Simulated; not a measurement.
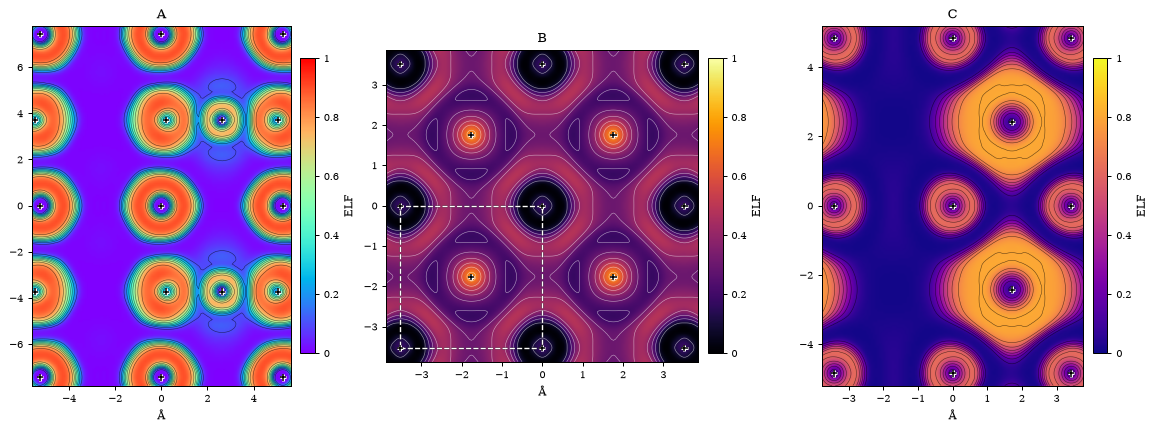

The electron localisation function of 3 systems, each on a plane through atoms (crosses mark nuclei in the plane).

The calculation used an electronic-structure code, DFT PBE, scalar-relativistic, plane waves, PAW.

System 1: Cs₂TaCl₆, the (011) plane of the conventional cell. Space group Fm-3m; changed on purpose from its base cell (volume × 0.97, shape and atoms relaxed); computed without spin polarisation.

System 2: Na₂Se, the (011) plane of the conventional cell. Space group Fm-3m.

```cif
data_structure
_symmetry_space_group_name_H-M 'P 1'
_symmetry_Int_Tables_number 1
_cell_length_a 6.8486
_cell_length_b 6.8486
_cell_length_c 6.8486
_cell_angle_alpha 90.000
_cell_angle_beta 90.000
_cell_angle_gamma 90.000
_cell_volume 321.22
loop_
_atom_site_label
_atom_site_type_symbol
_atom_site_fract_x
_atom_site_fract_y
_atom_site_fract_z
_atom_site_occupancy
Na1 Na 0.25000 0.25000 0.25000 1
Na2 Na 0.75000 0.75000 0.25000 1
Na3 Na 0.75000 0.25000 0.75000 1
Na4 Na 0.25000 0.75000 0.75000 1
Na5 Na 0.75000 0.25000 0.25000 1
Na6 Na 0.25000 0.75000 0.25000 1
Na7 Na 0.25000 0.25000 0.75000 1
Na8 Na 0.75000 0.75000 0.75000 1
Se1 Se 0.00000 0.00000 0.00000 1
Se2 Se 0.50000 0.50000 0.00000 1
Se3 Se 0.50000 0.00000 0.50000 1
Se4 Se 0.00000 0.50000 0.50000 1
```

System 3: AlNi₃, the (010) plane of the conventional cell. Space group Pm-3m; a structure from a database of computed crystals, not necessarily the ambient phase; computed pressure about 7 GPa in this cell; spin-polarised.

```
Al Ni
1.0
     3.52305    0.00000    0.00000
     0.00000    3.52305    0.00000
     0.00000    0.00000    3.52305
Al Ni
1 3
Direct
  0.00000 0.00000 0.00000
  0.00000 0.50000 0.50000
  0.50000 0.00000 0.50000
  0.50000 0.50000 0.00000
```

**Match each panel to its system.**

Panel A is system 1, Cs₂TaCl₆: the plane holds Cs, Ta and Cl. Ta–Cl (2.42 Å): the ELF peaks at about 0.85 in the valence shell of Cl, 0.8 Å from its nucleus, and is about 0.35 at the midpoint. Panel B is system 3, AlNi₃: the plane holds Al and Ni. Al–Ni (2.49 Å): the ELF is about 0.35 at the midpoint. Panel C is system 2, Na₂Se: the plane holds Na and Se. Na–Se (2.97 Å): the ELF is about 0.60 at the midpoint; an ionic contact with no shared pair.

Wall-clock times: PBE single point (2 runs, 3 to 4 atoms), 25 to 27 s each on one thread; PBE relaxation (9 atoms), 35 s on 2 threads. They ran on Arm Neoverse V1. Launch command of the longest: `dft run input.yaml --threads 2 --pin off --max-ram 5120MiB --backend cpu --events-out ev --progress --plain --runs-dir out`. Each time covers all that its run computed. The hosts were shared, so the times are rough. The program was a development build.
